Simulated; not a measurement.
**WS$_{2}$: geometry relaxation**

System: WS$_{2}$ (6 atoms in the cell).
Method: DFT PBEsol+D3(BJ), scalar-relativistic, plane waves, PAW, no spin polarisation.

The structure derives from a Materials Project entry.

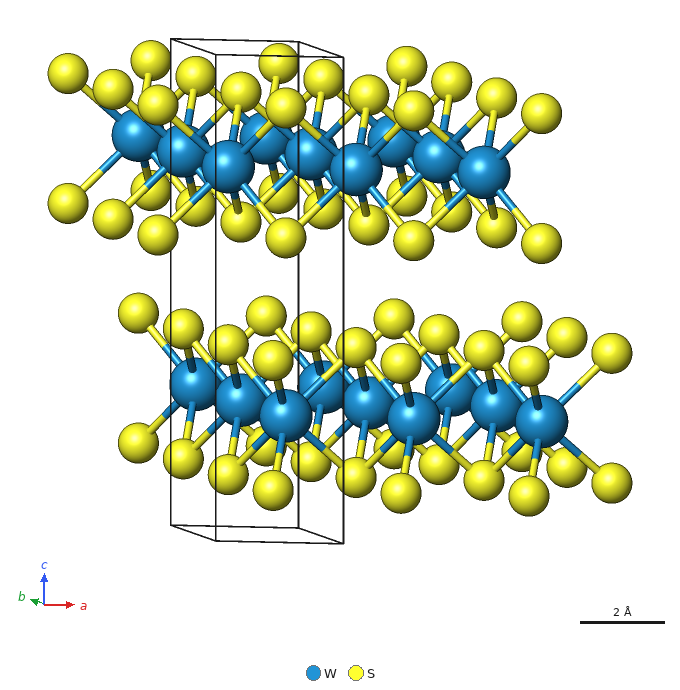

*The input geometry (ball-and-stick view of the cell of the calculation, repeated 3 × 3 × 1, seen slightly off an axis; bonded neighbours outside the cell are drawn too).*

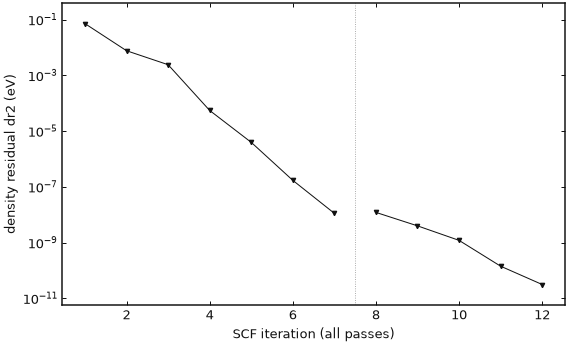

*Convergence of the self-consistent field: density residual dr2 against the SCF iteration. The dotted lines part the SCF passes of the relaxation: geometry steps, rejected trials and re-solves on a re-selected basis.*

The passes take 7 and 5 iterations.

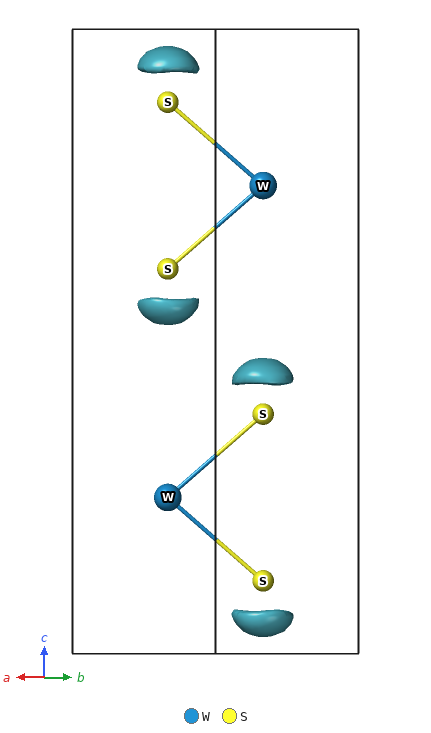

*Isosurface of the ELF at 0.9 (cyan), seen along [110]. Only the valence region is drawn (cores and ρ < 0.01 e/Å³ removed). Sticks mark near contacts. The outline is the cell set on symmetry axes.*

Profiles from the grid: W–S (2.39 Å): the ELF is about 0.50 at the midpoint. In a PAW calculation such maps are meaningful between the atoms, not at the nuclei.

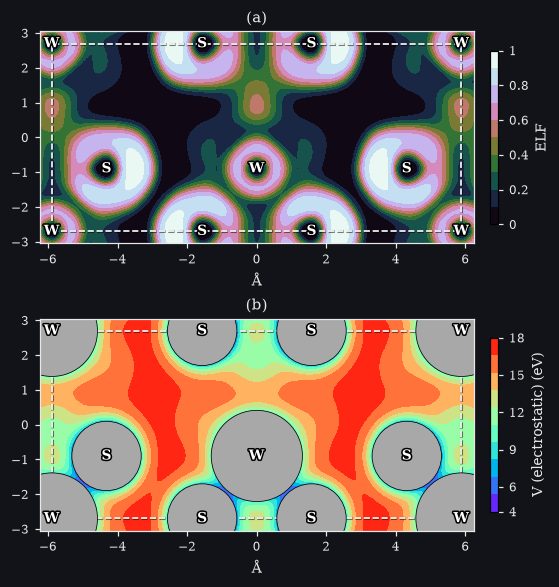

*(a) ELF; (b) electrostatic potential energy of an electron on the (110) plane of the conventional cell. Grey discs, where drawn, cover atomic cores.*

W–S (2.39 Å): the ELF is about 0.50 at the midpoint. The ELF has a maximum of about 0.55 in the space between the atoms. The strong features right at W lie inside the PAW spheres (semicore, d or f shells) and say nothing about bonding. Outside the cores the potential energy rises away from the atoms and is highest about 2.2 Å from the nearest atoms; outside the discs it spans about 12 eV, and its zero is arbitrary.

The input and output of the run follow.

## The input
```yaml
crystal:
  lattice:
    - [3.1147089379, 0.0, 0.0]
    - [-1.5573544689, 2.6974170656, 0.0]
    - [0.0, 0.0, 11.7765057451]
  atoms:
    - { symbol: W, position: [0.3333333333, 0.6666666667, 0.7497894669] }
    - { symbol: W, position: [0.6666666667, 0.3333333333, 0.2502105331] }
    - { symbol: S, position: [0.3333333333, 0.6666666667, 0.1167056086] }
    - { symbol: S, position: [0.6666666667, 0.3333333333, 0.6162869922] }
    - { symbol: S, position: [0.3333333333, 0.6666666667, 0.3837130078] }
    - { symbol: S, position: [0.6666666667, 0.3333333333, 0.8832943914] }
basis:
  ecutwfc: 420
kpoints:
  mp_grid: { grid: [12, 12, 4] }
hamiltonian:
  xc: pbesol
  dispersion: d3bj
scf:
  occupations: { method: gaussian, width: 0.02 }
output:
  forces: true
  stress: true
  eigenvalues: true
  write_density: true
  write_potential: true
  elf: true
  volumetric_format: npy
relax:
  adjacent_minimum: "off"
  f_tol: 0.005
  max_steps: 80
  cell: { stress_tol: 0.05 }
```

Launch command:
```bash
dft run input.yaml --threads 1 --pin off --max-ram 2560MiB --backend cpu --events-out ev --progress --plain --runs-dir out
```

## Output
```
Engine: dft, aarch64-unknown-linux-gnu
Pseudopotentials: kind: paw
Pseudopotential: W, paw, valence charge 14, recommended cutoff 420 eV (normal), W.paw
Pseudopotential: S, paw, valence charge 6, recommended cutoff 420 eV (normal), S.paw
Functional definition: PBEsol
  exchange = pbesol_x
  correlation = pbesol_c
Crystal: 6 atoms, lattice volume = 98.942 Å³
Basis set: ecut = 420 eV, 1923 PW (Γ), exchange–correlation on 48×48×160 points (8 copies of the dense FFT grid, shifted against one another)
Bands: 32, of which v1, the nominal top of the filled ones, is band 26 counted from 1 (25 counted from 0)
Symmetry: 12 space group operations
Space group: P-3m1 (ITA 164), of the structure as read, at distance tolerance 4.6e-5 Å
k-points: 69 of 576
Non-local potential: W, projectors of the file, l = 0: 3, l = 1: 2, l = 2: 2, l = 3: 1
Non-local potential: S, projectors of the file, l = 0: 2, l = 1: 2, l = 2: 2
PAW form: soft (Blöchl's): semilocal exchange-correlation on the pseudo side does not see the compensation charge
PAW frozen core: W, regenerated for the run's functional, and the local potential with it (the file was generated under x = pbe(κ = 0.804, μ = 0.2195149727645171), c = pbe(β = 0.06672455060314922))
PAW frozen core: S, regenerated for the run's functional, and the local potential with it (the file was generated under x = pbe(κ = 0.804, μ = 0.2195149727645171), c = pbe(β = 0.06672455060314922))
PAW one-centre angular grid: W, 590 points (default); XC on 64 Gauss nodes
PAW one-centre angular grid: S, 110 points (default); XC on 64 Gauss nodes
Initial density: superposition of atomic densities (neutral atoms: chi_scale 0, normalization atom), corrected by the library's trained network
Initial wavefunctions: pseudopotential atomic-orbital guess
Functional: x = pbesol(κ = 0.804, μ = 0.12345679012345678), c = pbesol(β = 0.046)
SCF iter   1: F=—  HF=-24060.561966 eV  |F-HF|=—  |Δ(HF+E_count)|=         —  Δρ=7.92e-3  dr2=7.19e-2  ethr=1.77e-3  ⟨swp⟩=6.6  Hψ=10549  notcnv=0
preconditioner: auto → Resta (q_TF=auto, 2.451 Å⁻¹)  ε∞=7.8  [insulator: Δε(μ)=0.658 eV  Ē_g=8.585 eV  σ=0.020 eV  W_gap=1.00  n_scr=26 (ndim 8)  ℏωp=22.4 eV  f_vac=0.004  D(μ)=0.00/eV (n_scr^D=0)  ε∞_Penn≈7.8]
SCF iter   2: F=—  HF=-24060.554130 eV  |F-HF|=—  |Δ(HF+E_count)|=   7.84e-3  Δρ=3.40e-3  dr2=7.65e-3  ethr=1.38e-4  ⟨swp⟩=3.0  Hψ=4053  notcnv=0  defer=97
SCF iter   3: F=—  HF=-24060.555458 eV  |F-HF|=—  |Δ(HF+E_count)|=   1.33e-3  Δρ=1.85e-3  dr2=2.41e-3  ethr=1.47e-5  ⟨swp⟩=1.3  Hψ=2145  notcnv=0  defer=97
SCF iter   4: F=—  HF=-24060.555975 eV  |F-HF|=—  |Δ(HF+E_count)|=   5.18e-4  Δρ=2.17e-4  dr2=5.51e-5  ethr=4.63e-6  ⟨swp⟩=2.0  Hψ=3441  notcnv=0  defer=97
SCF iter   5: F=—  HF=-24060.555927 eV  |F-HF|=—  |Δ(HF+E_count)|=   4.80e-5  Δρ=4.83e-5  dr2=3.95e-6  ethr=1.06e-7  ⟨swp⟩=2.0  Hψ=3247  notcnv=0  defer=97
SCF iter   6: F=—  HF=-24060.555928 eV  |F-HF|=—  |Δ(HF+E_count)|=   2.06e-7  Δρ=1.28e-5  dr2=1.71e-7  ethr=7.59e-9  ⟨swp⟩=2.0  Hψ=3044  notcnv=0  defer=97
SCF iter   7: F=-24060.555928 eV  HF=-24060.555928 eV  |F-HF|=6.00e-9  |Δ(HF+E_count)|=   1.59e-7  Δρ=2.83e-6  dr2=1.12e-8  ethr=1.92e-10  ⟨swp⟩=13.7  Hψ=16397  notcnv=0
SCF 1 converged in 7 iterations: F = -24060.555928 eV  dr2 = 1.12e-8
  greatest PAW one-centre occupation: 1.000 electrons in one spin orbital (limit 2), on the W atom at site 1 (counted from 0), in its partial waves of l = 0
relax step   1: F+E_penalty+E_count = -24060.55592775 eV  Δ(F+E_penalty+E_count) = +0.000e0 eV  max|allowed force component| = 3.760e-3 eV/Å  Δτ_max = 0.0000 Å  P = -0.010 GPa  Ω = 98.942 Å³  (7 SCF iters, dr2 threshold 1.00e-7 eV, accepted)
Initial density: handed on by an earlier stage of this run
Initial wavefunctions: pseudopotential atomic-orbital guess (no wavefunctions were taken with the density)
iter 1 solved again at ethr=2.31e-7 eV; its pass at ethr=3.10e-3 eV (dr2=1.20e-4 eV) is discarded
SCF iter   1: F=—  HF=-24060.556001 eV  |F-HF|=—  |Δ(HF+E_count)|=         —  Δρ=2.99e-6  dr2=1.21e-8  ethr=2.31e-7  ⟨swp⟩=3.0  Hψ=16203  notcnv=0
eigensolver tolerance schedule: the retry pair's looser diagonalisation over-reported the residual by 9924.09 of it (diagonalisation noise at 2.86 of the residual, at the tolerance the schedule requests for it); recorded, not acted on — ethr = c·dr2/N_el stays at c = 1.0e-1
preconditioner: auto → Resta (q_TF=auto, 2.451 Å⁻¹)  ε∞=7.7  [insulator: Δε(μ)=0.660 eV  Ē_g=8.635 eV  σ=0.020 eV  W_gap=1.00  n_scr=26 (ndim 8)  ℏωp=22.4 eV  f_vac=0.002  D(μ)=0.00/eV (n_scr^D=0)  ε∞_Penn≈7.7]
SCF iter   2: F=—  HF=-24060.555928 eV  |F-HF|=—  |Δ(HF+E_count)|=   7.30e-5  Δρ=1.90e-6  dr2=3.98e-9  ethr=2.33e-11  ⟨swp⟩=3.8  Hψ=5576  notcnv=0
SCF iter   3: F=—  HF=-24060.555928 eV  |F-HF|=—  |Δ(HF+E_count)|=   4.05e-9  Δρ=8.64e-7  dr2=1.20e-9  ethr=7.66e-12  ⟨swp⟩=2.0  Hψ=3086  notcnv=0
SCF iter   4: F=—  HF=-24060.555928 eV  |F-HF|=—  |Δ(HF+E_count)|=   1.14e-9  Δρ=3.85e-7  dr2=1.42e-10  ethr=2.30e-12  ⟨swp⟩=2.0  Hψ=3205  notcnv=0
SCF iter   5: F=-24060.555928 eV  HF=-24060.555928 eV  |F-HF|=2.18e-11  |Δ(HF+E_count)|=  3.64e-12  Δρ=2.28e-7  dr2=3.13e-11  ethr=1.00e-12  ⟨swp⟩=6.2  Hψ=10436  notcnv=0
SCF 2 converged in 5 iterations: F = -24060.555928 eV  dr2 = 3.13e-11
relax step   2: F+E_penalty+E_count = -24060.55592776 eV  Δ(F+E_penalty+E_count) = -3.904e-9 eV  max|allowed force component| = 3.766e-3 eV/Å  Δτ_max = 0.0000 Å  P = -0.010 GPa  Ω = 98.942 Å³  stress off target by 2.78e-2 GPa  SCF on the basis re-selected at this cell (its energy is not comparable with the rows above)  (5 SCF iters)
basis re-selected at this cell: Δ(F+E_penalty+E_count) = -3.904e-9 eV, ΔP = +0.000 GPa vs the last step (what re-selecting the basis moved, of the pressure what is left beyond the Pulay correction that the steps carried, after the strain that the cell walked since its last selection, with what the two solves' SCF thresholds leave and, on support functions, any second-order correction that the steps lacked; it is no measure of the basis error at this ecutwfc). This SCF's stress stands 2.78e-2 GPa from its target on what of the cell is left free (relax.cell.stress_tol is 5.00e-2 GPa) and its largest allowed force component is 3.77e-3 eV/Å (relax.f_tol is 5.00e-3 eV/Å): within both
SCF converged after 5 iterations
Free energy (F): -24060.555928 eV
Harris-Foulkes:  -24060.555928 eV  (|F-HF|=2.18e-11)
Internal energy: -24060.555928 eV  (E = F + TS)
E sigma→0 (E₀):  -24060.555928 eV
Fermi energy:    13.370049 eV
--- Per-component energies (eV) ---
  E_band       = -314.621087
  E_kinetic    = 1338.578434
  E_local      = -3124.637857  (includes V_loc(G=0)·N_el)
  E_nonlocal   = 120.985248
  E_hartree    = 1229.244919
  E_xc         = -919.643743
  E_vxc        = -832.957980  (∫ρ·V_xc dr)
  E_paw        = -19209.285461  (= ΣΔE_a)
  E_vpaw       = -275.078690  (= ΣTr[D̂ρ^β])
  E_aug_tail   = -0.000131  (compensation charges beyond the density's cutoff)
  E_ewald      = -3493.991451
  E_disp       = -2.497268  (pairwise vdW)
  E_core_change = 0.691382  (= ΣΔE_core)
  E_smearing   = -0.000000  (= −TS)
  E_closure    = 0.000000  (closes the sum)
  Σ components = -24060.555928   (vs F -24060.555928, Δ=0.00e0)
--- Forces (eV/Å), atoms counted from 1 ---
  atom   1  W     -0.00000000     0.00000000     0.00306723
  atom   2  W      0.00000000    -0.00000000    -0.00306723
  atom   3  S      0.00000000     0.00000000    -0.00376585
  atom   4  S      0.00000000    -0.00000000     0.00231704
  atom   5  S     -0.00000000     0.00000000    -0.00231704
  atom   6  S      0.00000000    -0.00000000     0.00376585
  max |Σ_I F_I| component: 6.94e-18 eV/Å
--- Stress (GPa, compression-positive) ---
       -0.000692       0.000000      -0.000000
        0.000000      -0.000692       0.000000
       -0.000000       0.000000      -0.027836
  P = ⅓ Tr σ = -0.0097 GPa (-0.097 kbar)
--- Band table (eV; the first three rows and the last of 69) ---
  k-point 0: bands = ["-61.5574", "-61.5574", "-25.9001", "-25.9000", "-25.6681", "-25.6681", "-25.6680", "-25.6680", "-3.0416", "-2.6289", "-1.5279", "-0.7619", "4.7764", "6.3247", "8.6133", "9.3849", "9.3849", "9.4103", "9.4103", "10.6560", "10.6560", "10.7571", "10.7571", "11.4426", "11.7767", "13.0405", "15.2452", "15.2452", "15.2628", "15.2628", "15.2777", "15.2777"]
  k-point 1: bands = ["-61.5574", "-61.5574", "-25.9001", "-25.9000", "-25.6681", "-25.6681", "-25.6680", "-25.6680", "-2.9971", "-2.7148", "-1.3955", "-0.8642", "4.9526", "6.0014", "9.0178", "9.3885", "9.3885", "9.4064", "9.4064", "10.6707", "10.6707", "10.7422", "10.7422", "10.7554", "12.2921", "12.9676", "15.2285", "15.2285", "15.2536", "15.2536", "15.3415", "15.3415"]
  k-point 2: bands = ["-61.5574", "-61.5574", "-25.9001", "-25.9001", "-25.6681", "-25.6681", "-25.6681", "-25.6681", "-2.8764", "-2.8717", "-1.1205", "-1.1141", "5.4138", "5.4237", "9.3970", "9.3970", "9.3974", "9.3974", "9.8469", "9.8555", "10.7057", "10.7057", "10.7069", "10.7069", "12.7248", "12.7347", "15.2344", "15.2344", "15.2358", "15.2358", "15.4485", "15.4485"]
  k-point 68: bands = ["-61.5313", "-61.5313", "-25.9840", "-25.9840", "-25.9427", "-25.9427", "-25.8096", "-25.8096", "-0.0850", "-0.0850", "-0.0782", "-0.0782", "6.1280", "6.1312", "6.5579", "6.5579", "7.5194", "7.5231", "7.8367", "7.8367", "9.1804", "9.1804", "9.6822", "9.6822", "12.1727", "12.1755", "14.3041", "14.3041", "15.3038", "15.3133", "16.3830", "16.3830"]
--- Relaxed structure (1 steps of the walk, 1 accepted, 1 SCFs on fresh bases) ---
  F+E_penalty+E_count = -24060.55592776 eV   max|allowed force component| = 3.766e-3 eV/Å   (the final SCF, on the basis selected at the relaxed cell)
  cell:  # Å, volume = 98.9423 Å³
    - [3.1147089378908506, -2.88674270012271e-11, 0.0]
    - [-1.557354468920425, 2.6974170656223575, 0.0]
    - [0.0, 0.0, 11.7765057451]
  atoms:
    - { symbol: W, position: [0.3333333333333333, 0.6666666666666666, 0.7497894669] }
    - { symbol: W, position: [0.6666666666666666, 0.3333333333333333, 0.2502105331000001] }
    - { symbol: S, position: [0.3333333333333333, 0.6666666666666666, 0.1167056086] }
    - { symbol: S, position: [0.6666666666666666, 0.3333333333333333, 0.6162869922000002] }
    - { symbol: S, position: [0.3333333333333333, 0.6666666666666666, 0.38371300780000006] }
    - { symbol: S, position: [0.6666666666666666, 0.3333333333333333, 0.8832943914000001] }
```

## Trajectory as extended XYZ (Å, eV, eV/Å), 2 frames, from step=1 to step=2
```
6
Lattice="3.1147 0.0000 0.0000 -1.5574 2.6974 0.0000 0.0000 0.0000 11.7765" Properties=species:S:1:pos:R:3:forces:R:3 step=1 energy=-24060.55593 pressure_GPa=-0.01
W     0.0000    1.7983    8.8299    0.0000   0.0000   0.0031
W     1.5574    0.8991    2.9466    0.0000   0.0000  -0.0031
S     0.0000    1.7983    1.3744    0.0000   0.0000  -0.0038
S     1.5574    0.8991    7.2577    0.0000   0.0000   0.0023
S     0.0000    1.7983    4.5188    0.0000   0.0000  -0.0023
S     1.5574    0.8991   10.4021    0.0000   0.0000   0.0038
6
Lattice="3.1147 0.0000 0.0000 -1.5574 2.6974 0.0000 0.0000 0.0000 11.7765" Properties=species:S:1:pos:R:3:forces:R:3 step=2 energy=-24060.55593 pressure_GPa=-0.01
W     0.0000    1.7983    8.8299    0.0000   0.0000   0.0031
W     1.5574    0.8991    2.9466    0.0000   0.0000  -0.0031
S     0.0000    1.7983    1.3744    0.0000   0.0000  -0.0038
S     1.5574    0.8991    7.2577    0.0000   0.0000   0.0023
S     0.0000    1.7983    4.5188    0.0000   0.0000  -0.0023
S     1.5574    0.8991   10.4021    0.0000   0.0000   0.0038
```

## Key numbers

| quantity | value |
| --- | --- |
| outcome | converged |
| space group (tolerance 0.01 Å) | P6₃/mmc (194) |
| electrons treated | 52 |
| free energy | −24060.5559 eV |
| Fermi energy | 13.370 eV |
| gap on the k-point mesh | 0.66 eV |
| pressure | −0.01 GPa |
| final volume | 98.94 Å³ |
| largest force (length of the vector) at the end | 0.004 eV/Å |
| final cell | a = 3.115 Å, b = 3.115 Å, c = 11.777 Å, α = 90.00°, β = 90.00°, γ = 120.00° |
| hardware | 1 thread of Arm Neoverse V1, 24 GiB of memory available, shared host |
| wall time | 29 s |
| peak memory | 0.46 GiB |

Spin–orbit coupling is left out, which matters for W.
